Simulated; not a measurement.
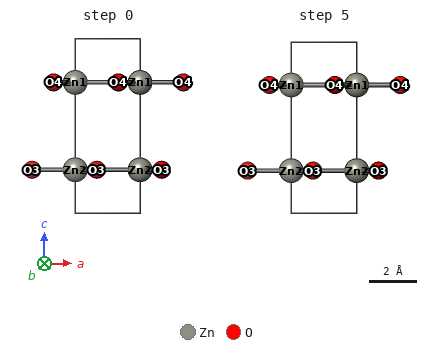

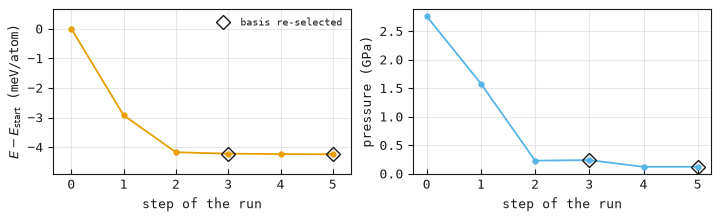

First and last geometry of a relaxation of solid ZnO (set up in P6_3/mmc), with the history of the run. Style: ball-and-stick. Shown: the cell of the calculation, along the b axis.

Level of theory: DFT PBE, scalar-relativistic, plane waves, PAW. Set-up: plane-wave cutoff 420 eV; k-point mesh 12 × 12 × 4; occupations gaussian; smearing width 0.02 eV; no spin polarisation; cell relaxed at fixed volume; force threshold 0.01 eV/Å; at most 30 steps.

What do the curves and the structures tell?

It converged. After 3 accepted moves (5 points after the start) the energy has fallen by 4.2 meV per atom. All forces vanish by symmetry, so only the cell relaxes. Pressure: 2.76 GPa at the start and 0.12 GPa at the end. The SCF was repeated twice at an unchanged geometry on a basis and grid sized afresh for the cell, which shifted the energy by less than 0.05 meV per atom at most. The atoms keep their places relative to the cell (all moves are under 0.005 Å). The drawn cell changes at constant volume: a = b 3.245 → 3.277 Å (+1.0 %), c 7.576 → 7.427 Å (−2.0 %). Near-neighbour distances that change, for instance: Zn1–O4 1.873 → 1.892 Å. The space group stays P6_3/mmc (No. 194).

Limits of the set-up: without a dispersion correction the spacing of layers or molecules that only dispersion holds together is unreliable.

The PBE fixed-volume relaxation behind this (4 atoms in its input) needed 63 s of wall time on one thread of Intel Xeon at 2.5 GHz (Skylake/Cascade Lake), with a peak memory of 0.41 GiB. The command was `dft run input.yaml --threads 1 --pin off --max-ram 2560MiB --backend cpu --events-out ev --progress --plain --runs-dir out`. The host was shared with other jobs. The program was a development build.
